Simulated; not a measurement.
**Geometry relaxation, with input and output: ZrSiTe (part 1 of 2)**

The run: geometry relaxation of ZrSiTe (P4/nmm, 6 atoms in the cell). Method and program: DFT, LDA, PAW with the program's default frozen-core files, scalar-relativistic, no spin polarisation.

The structure derives from an entry of the Crystallography Open Database. It belongs to a series of runs on one base structure; here: product relaxed, PAW files.

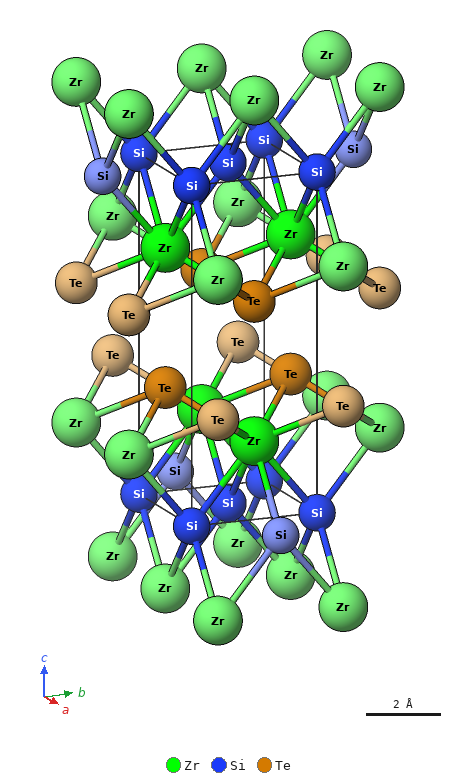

Figure 1. The starting structure (ball-and-stick view of the cell of the calculation, seen slightly off an axis; neighbours outside the cell are drawn fainter).

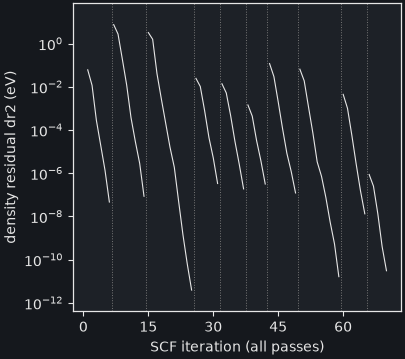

Figure 2. Convergence of the self-consistent field: density residual dr2 against the SCF iteration. The dotted lines part the SCF passes of the relaxation: geometry steps, rejected trials and re-solves on a re-selected basis. The 10 passes take 5 to 11 iterations each, 70 in all.

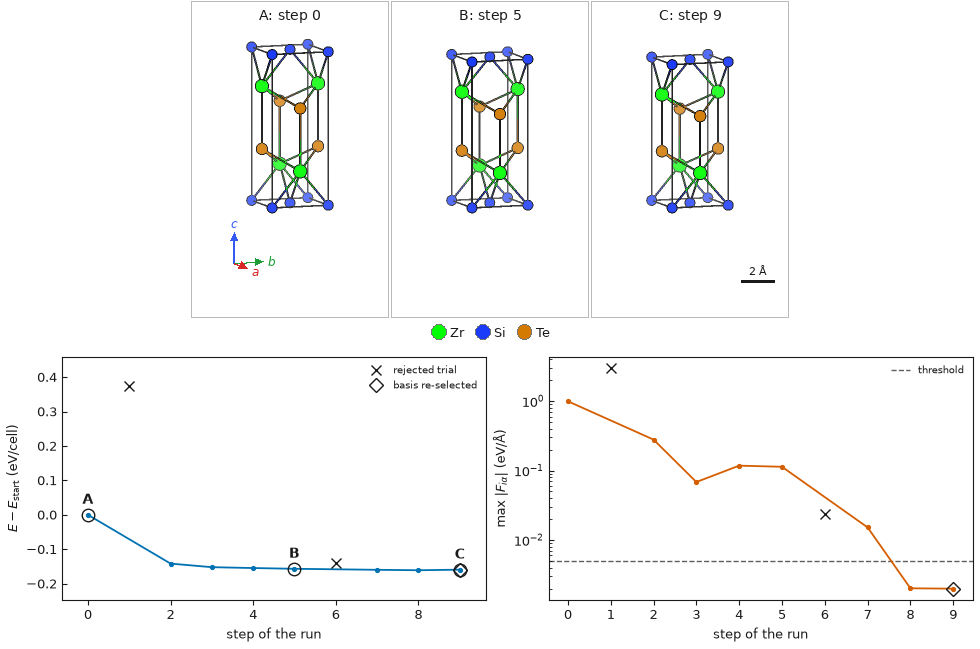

Figure 3. Frames of the relaxation (ball-and-stick view of the cell of the calculation, seen slightly off an axis) above the curves, on which the letters mark them (the first geometry is step 0 here and step 1 in the log).

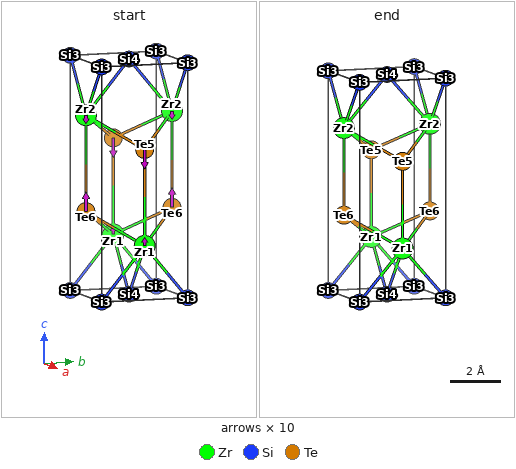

Figure 4. Before (left) and after (right) the relaxation, at one scale (ball-and-stick view of the cell of the calculation, seen slightly off an axis). The pink arrows give the displacements (without the part carried along by the change of the cell), magnified 10 times. Over 8 geometry steps the energy falls by 0.161 eV per cell of the calculation. Largest force component: 1 eV/Å at the start, 0.002 eV/Å at the end. Pressure: −4.58 GPa at the start and 0.01 GPa at the end. The line search rejected the trial steps at points 1, 6 (counted from 0) and went back. The largest moves relative to the cell, 0.082 Å, are those of Te5 and Te6. By element the largest moves are Te 0.082 Å, Zr 0.037 Å. Si stays in place. Cell: a = b 3.690 → 3.687 Å (−0.1 %), c 9.560 → 8.931 Å (−6.6 %). Volume −6.7 %. Distances before and after: Zr1–Te5 3.920 → 3.542 Å, Zr1–Si3 2.870 → 2.788 Å, Zr1–Te6 2.890 → 2.873 Å. Among the angles that change: Zr1–Si3–Zr1 80.0° → 82.8°. The space group stays P4/nmm (No. 129). A last SCF at the same geometry on a re-selected plane-wave basis shifts the energy by +1.7 meV per cell of the calculation. (Atoms are counted from 1 in the order of the input.)

The input and output of the run follow.

Input file:
```yaml
crystal:
  lattice:
    - [3.69, 0.0, 0.0]
    - [0.0, 3.69, 0.0]
    - [0.0, 0.0, 9.56]
  atoms:
    - { symbol: Zr, position: [0.0, 0.5, 0.23] }
    - { symbol: Zr, position: [0.5, 0.0, 0.77] }
    - { symbol: Si, position: [0.0, 0.0, 0.0] }
    - { symbol: Si, position: [0.5, 0.5, 0.0] }
    - { symbol: Te, position: [0.0, 0.5, 0.64] }
    - { symbol: Te, position: [0.5, 0.0, 0.36] }
kpoints:
  mp_grid: { grid: [9, 9, 4] }
scf:
  occupations: { method: fermi_dirac, width: 0.05 }
hamiltonian:
  xc: lda
  pseudopotentials: { kind: paw }
output:
  forces: true
  stress: true
  eigenvalues: true
relax:
  f_tol: 0.005
  max_steps: 50
  cell: {}
```

Launched with:
```bash
dft run input.yaml --threads 2 --pin off --max-ram 5120MiB --backend cpu --events-out ev --progress --plain --runs-dir out
```

Output:
```
Engine: dft, x86_64-unknown-linux-gnu
Pseudopotentials: kind: paw
Pseudopotential: Zr, paw, valence charge 12, recommended cutoff 420 eV (normal), Zr.paw
Pseudopotential: Si, paw, valence charge 4, recommended cutoff 420 eV (normal), Si.paw
Pseudopotential: Te, paw, valence charge 16, recommended cutoff 420 eV (normal), Te.paw
Functional definition: SPW92
  exchange = slater_x
  correlation = pw_c
Crystal: 6 atoms, lattice volume = 130.170 Å³
Basis set: ecut = 420 eV, 2511 PW (Γ)
Bands: 39, of which v1, the nominal top of the filled ones, is band 32 counted from 1 (31 counted from 0)
Symmetry: 16 space group operations
Space group: P4/nmm (ITA 129), of the structure as read, at distance tolerance 5.1e-5 Å
k-points: 45 of 324
Non-local potential: Zr, projectors of the file, l = 0: 3, l = 1: 2, l = 2: 2, l = 3: 2
Non-local potential: Si, projectors of the file, l = 0: 2, l = 1: 2, l = 2: 2
Non-local potential: Te, projectors of the file, l = 0: 2, l = 1: 2, l = 2: 2, l = 3: 2
PAW form: soft (Blöchl's): semilocal exchange-correlation on the pseudo side does not see the compensation charge
PAW frozen core: Zr, regenerated for the run's functional, and the local potential with it (the file was generated under x = pbe(κ = 0.804, μ = 0.2195149727645171), c = pbe(β = 0.06672455060314922))
PAW frozen core: Si, regenerated for the run's functional, and the local potential with it (the file was generated under x = pbe(κ = 0.804, μ = 0.2195149727645171), c = pbe(β = 0.06672455060314922))
PAW frozen core: Te, regenerated for the run's functional, and the local potential with it (the file was generated under x = pbe(κ = 0.804, μ = 0.2195149727645171), c = pbe(β = 0.06672455060314922))
PAW one-centre angular grid: Zr, 590 points (default); XC on 64 Gauss nodes
PAW one-centre angular grid: Si, 110 points (default); XC on 64 Gauss nodes
PAW one-centre angular grid: Te, 590 points (default); XC on 64 Gauss nodes
Initial density: superposition of atomic densities (neutral atoms: chi_scale 0, normalization atom), corrected by the library's trained network
Initial wavefunctions: pseudopotential atomic-orbital guess
Functional: x = slater, c = lda
SCF iter   1: F=—  HF=-23031.832512 eV  |F-HF|=—  |Δ(HF+E_count)|=         —  Δρ=5.74e-3  dr2=6.11e-2  ethr=1.77e-3  ⟨swp⟩=7.2  Hψ=8029  notcnv=0  defer=1
preconditioner: auto → Resta (q_TF=auto, 2.424 Å⁻¹)  ε∞=7.4  [insulator: Δε(μ)=0.112 eV  Ē_g=6.794 eV  σ=0.050 eV  W_gap=0.50  n_scr=30 (ndim 8)  ℏωp=17.2 eV  f_vac=0.000  D(μ)=0.73/eV (n_scr^D=2)  ε∞_Penn≈7.4]
SCF iter   2: F=—  HF=-23031.825223 eV  |F-HF|=—  |Δ(HF+E_count)|=   7.29e-3  Δρ=3.06e-3  dr2=1.17e-2  ethr=9.55e-5  ⟨swp⟩=1.5  Hψ=2178  notcnv=0  defer=12
SCF iter   3: F=—  HF=-23031.823831 eV  |F-HF|=—  |Δ(HF+E_count)|=   1.39e-3  Δρ=4.82e-4  dr2=2.82e-4  ethr=1.84e-5  ⟨swp⟩=2.1  Hψ=2154  notcnv=0  defer=12
SCF iter   4: F=—  HF=-23031.823792 eV  |F-HF|=—  |Δ(HF+E_count)|=   3.83e-5  Δρ=8.56e-5  dr2=1.96e-5  ethr=4.40e-7  ⟨swp⟩=2.4  Hψ=2829  notcnv=0  defer=12
SCF iter   5: F=—  HF=-23031.823788 eV  |F-HF|=—  |Δ(HF+E_count)|=   4.92e-6  Δρ=3.21e-5  dr2=1.34e-6  ethr=3.06e-8  ⟨swp⟩=2.0  Hψ=3069  notcnv=0  defer=12
SCF iter   6: F=-23031.823787 eV  HF=-23031.823787 eV  |F-HF|=8.37e-11  |Δ(HF+E_count)|=   1.21e-7  Δρ=5.93e-6  dr2=4.64e-8  ethr=1.56e-10  ⟨swp⟩=10.3  Hψ=8536  notcnv=0
SCF 1 converged in 6 iterations: F = -23031.823787 eV  dr2 = 4.64e-8
  greatest PAW one-centre occupation: 0.999 electrons in one spin orbital (limit 2), on the Te atom at site 5 (counted from 0), in its partial waves of l = 2
relax step   1: F+E_penalty+E_count = -23031.82378738 eV  Δ(F+E_penalty+E_count) = +0.000e0 eV  max|allowed force component| = 9.969e-1 eV/Å  Δτ_max = 0.0000 Å  P = -4.584 GPa  Ω = 130.170 Å³  (6 SCF iters, dr2 threshold 1.00e-7 eV, accepted)
Crystal: 6 atoms, lattice volume = 119.006 Å³
Basis set: ecut = 420 eV, 2327 PW (Γ)
Initial density: handed on by an earlier stage of this run
Initial wavefunctions: those handed on with the density
SCF iter   1: F=—  HF=-23032.297061 eV  |F-HF|=—  |Δ(HF+E_count)|=         —  Δρ=2.39e-2  dr2=7.55e0  ethr=3.10e-3  ⟨swp⟩=8.2  Hψ=7148  notcnv=0  defer=1
preconditioner: auto → Kerker (q_TF=auto, 2.460 Å⁻¹)  [metal: Δε(μ)=0.042 eV  Ē_g=7.019 eV  σ=0.050 eV  W_gap=0.20  n_scr=30 (ndim 8)  ℏωp=18.0 eV  f_vac=0.000  D(μ)=2.40/eV (n_scr^D=16)]
SCF iter   2: F=—  HF=-23031.770650 eV  |F-HF|=—  |Δ(HF+E_count)|=   5.26e-1  Δρ=1.26e-2  dr2=2.76e0  ethr=3.10e-3  ⟨swp⟩=2.0  Hψ=2364  notcnv=0  defer=55
SCF iter   3: F=—  HF=-23031.475895 eV  |F-HF|=—  |Δ(HF+E_count)|=   2.95e-1  Δρ=3.77e-3  dr2=1.88e-1  ethr=3.10e-3  ⟨swp⟩=2.7  Hψ=2252  notcnv=0  defer=55
SCF iter   4: F=—  HF=-23031.451745 eV  |F-HF|=—  |Δ(HF+E_count)|=   2.41e-2  Δρ=1.68e-3  dr2=1.20e-2  ethr=2.93e-4  ⟨swp⟩=2.9  Hψ=2496  notcnv=0  defer=57
SCF iter   5: F=—  HF=-23031.449689 eV  |F-HF|=—  |Δ(HF+E_count)|=   2.06e-3  Δρ=4.34e-4  dr2=3.73e-4  ethr=1.87e-5  ⟨swp⟩=2.0  Hψ=2299  notcnv=0  defer=57
SCF iter   6: F=—  HF=-23031.449568 eV  |F-HF|=—  |Δ(HF+E_count)|=   1.21e-4  Δρ=1.24e-4  dr2=2.91e-5  ethr=5.82e-7  ⟨swp⟩=2.0  Hψ=3037  notcnv=0  defer=57
SCF iter   7: F=—  HF=-23031.449561 eV  |F-HF|=—  |Δ(HF+E_count)|=   6.93e-6  Δρ=3.22e-5  dr2=2.86e-6  ethr=4.54e-8  ⟨swp⟩=2.0  Hψ=3055  notcnv=0  defer=57
SCF iter   8: F=-23031.449561 eV  HF=-23031.449561 eV  |F-HF|=6.31e-8  |Δ(HF+E_count)|=   3.51e-7  Δρ=6.57e-6  dr2=8.56e-8  ethr=9.37e-10  ⟨swp⟩=11.4  Hψ=7848  notcnv=0
SCF 2 converged in 8 iterations: F = -23031.449561 eV  dr2 = 8.56e-8
relax step   2: F+E_penalty+E_count = -23031.44956063 eV  Δ(F+E_penalty+E_count) = +3.742e-1 eV  max|allowed force component| = 3.051e0 eV/Å  Δτ_max = 0.1769 Å  P = +7.864 GPa  Ω = 119.006 Å³  energy of the carried Pulay correction = +2.811e-3 eV  (8 SCF iters, dr2 threshold 6.00e-7 eV, rejected (line search))
Crystal: 6 atoms, lattice volume = 124.360 Å³
Basis set: ecut = 420 eV, 2415 PW (Γ)
SCF iter   1: F=—  HF=-23032.396934 eV  |F-HF|=—  |Δ(HF+E_count)|=         —  Δρ=1.56e-2  dr2=3.24e0  ethr=3.10e-3  ⟨swp⟩=8.2  Hψ=7817  notcnv=0  defer=2
preconditioner: auto → Kerker (q_TF=auto, 2.442 Å⁻¹)  [metal: Δε(μ)=0.072 eV  Ē_g=7.045 eV  σ=0.050 eV  W_gap=0.32  n_scr=30 (ndim 8)  ℏωp=17.6 eV  f_vac=0.000  D(μ)=0.88/eV (n_scr^D=2)]
SCF iter   2: F=—  HF=-23032.173753 eV  |F-HF|=—  |Δ(HF+E_count)|=   2.23e-1  Δρ=9.63e-3  dr2=1.58e0  ethr=3.10e-3  ⟨swp⟩=1.0  Hψ=2116  notcnv=0  defer=7
SCF iter   3: F=—  HF=-23031.972536 eV  |F-HF|=—  |Δ(HF+E_count)|=   2.01e-1  Δρ=2.84e-3  dr2=4.04e-2  ethr=2.47e-3  ⟨swp⟩=2.9  Hψ=2412  notcnv=0  defer=8
SCF iter   4: F=—  HF=-23031.966072 eV  |F-HF|=—  |Δ(HF+E_count)|=   6.46e-3  Δρ=8.79e-4  dr2=2.78e-3  ethr=6.32e-5  ⟨swp⟩=2.3  Hψ=2401  notcnv=0  defer=45
SCF iter   5: F=—  HF=-23031.965535 eV  |F-HF|=—  |Δ(HF+E_count)|=   5.37e-4  Δρ=2.51e-4  dr2=2.10e-4  ethr=4.34e-6  ⟨swp⟩=2.0  Hψ=2333  notcnv=0  defer=45
SCF iter   6: F=—  HF=-23031.965490 eV  |F-HF|=—  |Δ(HF+E_count)|=   4.45e-5  Δρ=8.37e-5  dr2=1.61e-5  ethr=3.28e-7  ⟨swp⟩=2.0  Hψ=2186  notcnv=0  defer=45
SCF iter   7: F=—  HF=-23031.965489 eV  |F-HF|=—  |Δ(HF+E_count)|=   1.34e-6  Δρ=2.72e-5  dr2=1.88e-6  ethr=2.51e-8  ⟨swp⟩=2.0  Hψ=2468  notcnv=0  defer=45
SCF iter   8: F=—  HF=-23031.965486 eV  |F-HF|=—  |Δ(HF+E_count)|=   2.43e-6  Δρ=5.55e-6  dr2=4.92e-8  ethr=2.94e-9  ⟨swp⟩=2.0  Hψ=2264  notcnv=0  defer=45
SCF iter   9: F=—  HF=-23031.965486 eV  |F-HF|=—  |Δ(HF+E_count)|=   8.90e-9  Δρ=9.94e-7  dr2=1.39e-9  ethr=7.68e-11  ⟨swp⟩=2.1  Hψ=2636  notcnv=0  defer=45
SCF iter  10: F=—  HF=-23031.965486 eV  |F-HF|=—  |Δ(HF+E_count)|=  1.20e-10  Δρ=2.28e-7  dr2=6.16e-11  ethr=2.17e-12  ⟨swp⟩=2.2  Hψ=3141  notcnv=0  defer=45
SCF iter  11: F=-23031.965486 eV  HF=-23031.965486 eV  |F-HF|=7.28e-12  |Δ(HF+E_count)|=  1.46e-11  Δρ=6.00e-8  dr2=3.89e-12  ethr=1.00e-12  ⟨swp⟩=10.8  Hψ=6851  notcnv=0
SCF 3 converged in 11 iterations: F = -23031.965486 eV  dr2 = 3.89e-12
relax step   3: F+E_penalty+E_count = -23031.96548641 eV  Δ(F+E_penalty+E_count) = -1.417e-1 eV  max|allowed force component| = 2.795e-1 eV/Å  Δτ_max = 0.0391 Å  P = -0.731 GPa  Ω = 124.360 Å³  energy of the carried Pulay correction = +1.432e-3 eV  (11 SCF iters, accepted)
Crystal: 6 atoms, lattice volume = 123.280 Å³
iter 1 solved again at ethr=3.74e-5 eV; its pass at ethr=3.10e-3 eV (dr2=2.39e-2 eV) is discarded
SCF iter   1: F=—  HF=-23031.979511 eV  |F-HF|=—  |Δ(HF+E_count)|=         —  Δρ=1.63e-3  dr2=2.45e-2  ethr=3.74e-5  ⟨swp⟩=1.7  Hψ=7883  notcnv=0
preconditioner: auto → Kerker (q_TF=auto, 2.446 Å⁻¹)  [metal: Δε(μ)=0.046 eV  Ē_g=7.006 eV  σ=0.050 eV  W_gap=0.22  n_scr=30 (ndim 8)  ℏωp=17.7 eV  f_vac=0.000  D(μ)=1.24/eV (n_scr^D=2)]
SCF iter   2: F=—  HF=-23031.977343 eV  |F-HF|=—  |Δ(HF+E_count)|=   2.17e-3  Δρ=9.02e-4  dr2=1.03e-2  ethr=3.74e-5  ⟨swp⟩=1.0  Hψ=1755  notcnv=0
SCF iter   3: F=—  HF=-23031.975979 eV  |F-HF|=—  |Δ(HF+E_count)|=   1.36e-3  Δρ=2.63e-4  dr2=7.84e-4  ethr=1.62e-5  ⟨swp⟩=2.0  Hψ=1914  notcnv=0
SCF iter   4: F=—  HF=-23031.975878 eV  |F-HF|=—  |Δ(HF+E_count)|=   1.01e-4  Δρ=1.12e-4  dr2=4.46e-5  ethr=1.23e-6  ⟨swp⟩=2.0  Hψ=2028  notcnv=0
SCF iter   5: F=—  HF=-23031.975869 eV  |F-HF|=—  |Δ(HF+E_count)|=   8.24e-6  Δρ=3.31e-5  dr2=5.08e-6  ethr=6.97e-8  ⟨swp⟩=2.0  Hψ=2380  notcnv=0
SCF iter   6: F=-23031.975868 eV  HF=-23031.975868 eV  |F-HF|=2.00e-7  |Δ(HF+E_count)|=   1.25e-6  Δρ=1.14e-5  dr2=3.34e-7  ethr=9.37e-10  ⟨swp⟩=4.5  Hψ=8250  notcnv=0
SCF 4 converged in 6 iterations: F = -23031.975868 eV  dr2 = 3.34e-7
relax step   4: F+E_penalty+E_count = -23031.97586786 eV  Δ(F+E_penalty+E_count) = -1.038e-2 eV  max|allowed force component| = 6.846e-2 eV/Å  Δτ_max = 0.0077 Å  P = +0.219 GPa  Ω = 123.280 Å³  energy of the carried Pulay correction = +1.705e-3 eV  (6 SCF iters, dr2 threshold 6.00e-7 eV, accepted)
Crystal: 6 atoms, lattice volume = 122.708 Å³
Basis set: ecut = 420 eV, 2407 PW (Γ)
iter 1 solved again at ethr=2.14e-5 eV; its pass at ethr=3.10e-3 eV (dr2=1.37e-2 eV) is discarded
SCF iter   1: F=—  HF=-23031.980712 eV  |F-HF|=—  |Δ(HF+E_count)|=         —  Δρ=1.73e-3  dr2=1.38e-2  ethr=2.14e-5  ⟨swp⟩=2.0  Hψ=8844  notcnv=0
preconditioner: auto → Kerker (q_TF=auto, 2.448 Å⁻¹)  [metal: Δε(μ)=0.026 eV  Ē_g=7.023 eV  σ=0.050 eV  W_gap=0.13  n_scr=30 (ndim 8)  ℏωp=17.7 eV  f_vac=0.000  D(μ)=1.35/eV (n_scr^D=4)]
SCF iter   2: F=—  HF=-23031.979157 eV  |F-HF|=—  |Δ(HF+E_count)|=   1.56e-3  Δρ=9.05e-4  dr2=5.20e-3  ethr=2.14e-5  ⟨swp⟩=1.0  Hψ=1755  notcnv=0
SCF iter   3: F=—  HF=-23031.978424 eV  |F-HF|=—  |Δ(HF+E_count)|=   7.33e-4  Δρ=2.21e-4  dr2=4.74e-4  ethr=8.12e-6  ⟨swp⟩=1.9  Hψ=1875  notcnv=0
SCF iter   4: F=—  HF=-23031.978371 eV  |F-HF|=—  |Δ(HF+E_count)|=   5.38e-5  Δρ=9.21e-5  dr2=3.01e-5  ethr=7.41e-7  ⟨swp⟩=2.0  Hψ=2029  notcnv=0
SCF iter   5: F=—  HF=-23031.978365 eV  |F-HF|=—  |Δ(HF+E_count)|=   5.20e-6  Δρ=2.19e-5  dr2=2.59e-6  ethr=4.70e-8  ⟨swp⟩=2.1  Hψ=2319  notcnv=0
SCF iter   6: F=-23031.978365 eV  HF=-23031.978365 eV  |F-HF|=1.38e-7  |Δ(HF+E_count)|=   5.11e-7  Δρ=8.40e-6  dr2=1.88e-7  ethr=7.55e-10  ⟨swp⟩=7.0  Hψ=7294  notcnv=0
SCF 5 converged in 6 iterations: F = -23031.978365 eV  dr2 = 1.88e-7
relax step   5: F+E_penalty+E_count = -23031.97836483 eV  Δ(F+E_penalty+E_count) = -2.497e-3 eV  max|allowed force component| = 1.178e-1 eV/Å  Δτ_max = 0.0256 Å  P = +0.126 GPa  Ω = 122.708 Å³  energy of the carried Pulay correction = +1.851e-3 eV  (6 SCF iters, dr2 threshold 4.83e-7 eV, accepted)
Crystal: 6 atoms, lattice volume = 122.504 Å³
Basis set: ecut = 420 eV, 2399 PW (Γ)
iter 1 solved again at ethr=2.08e-6 eV; its pass at ethr=3.10e-3 eV (dr2=1.33e-3 eV) is discarded
SCF iter   1: F=—  HF=-23031.980991 eV  |F-HF|=—  |Δ(HF+E_count)|=         —  Δρ=9.29e-4  dr2=1.44e-3  ethr=2.08e-6  ⟨swp⟩=2.0  Hψ=9052  notcnv=0
preconditioner: auto → Kerker (q_TF=auto, 2.448 Å⁻¹)  [metal: Δε(μ)=0.021 eV  Ē_g=7.035 eV  σ=0.050 eV  W_gap=0.11  n_scr=30 (ndim 8)  ℏωp=17.8 eV  f_vac=0.000  D(μ)=1.27/eV (n_scr^D=2)]
SCF iter   2: F=—  HF=-23031.980696 eV  |F-HF|=—  |Δ(HF+E_count)|=   2.95e-4  Δρ=5.02e-4  dr2=4.39e-4  ethr=2.08e-6  ⟨swp⟩=1.8  Hψ=1840  notcnv=0
SCF iter   3: F=—  HF=-23031.980578 eV  |F-HF|=—  |Δ(HF+E_count)|=   1.19e-4  Δρ=9.61e-5  dr2=3.26e-5  ethr=6.85e-7  ⟨swp⟩=2.3  Hψ=2270  notcnv=0
SCF iter   4: F=—  HF=-23031.980571 eV  |F-HF|=—  |Δ(HF+E_count)|=   6.77e-6  Δρ=2.91e-5  dr2=3.74e-6  ethr=5.10e-8  ⟨swp⟩=2.0  Hψ=2256  notcnv=0
SCF iter   5: F=-23031.980570 eV  HF=-23031.980570 eV  |F-HF|=2.53e-7  |Δ(HF+E_count)|=   5.07e-7  Δρ=9.27e-6  dr2=3.16e-7  ethr=9.37e-10  ⟨swp⟩=6.8  Hψ=7296  notcnv=0
SCF 6 converged in 5 iterations: F = -23031.980570 eV  dr2 = 3.16e-7
relax step   6: F+E_penalty+E_count = -23031.98057017 eV  Δ(F+E_penalty+E_count) = -2.205e-3 eV  max|allowed force component| = 1.135e-1 eV/Å  Δτ_max = 0.0107 Å  P = +0.016 GPa  Ω = 122.504 Å³  energy of the carried Pulay correction = +1.903e-3 eV  (5 SCF iters, dr2 threshold 6.00e-7 eV, accepted)
Crystal: 6 atoms, lattice volume = 119.415 Å³
Basis set: ecut = 420 eV, 2341 PW (Γ)
iter 1 solved again at ethr=1.85e-4 eV; its pass at ethr=3.10e-3 eV (dr2=1.18e-1 eV) is discarded
```

Time and hardware: the run behind this (6 atoms in its input) took 80 s of wall time on 2 threads of Intel Xeon Platinum 8175M (Skylake/Cascade Lake), with a peak memory of 0.59 GiB. The host was shared with other jobs. The program was a development build.
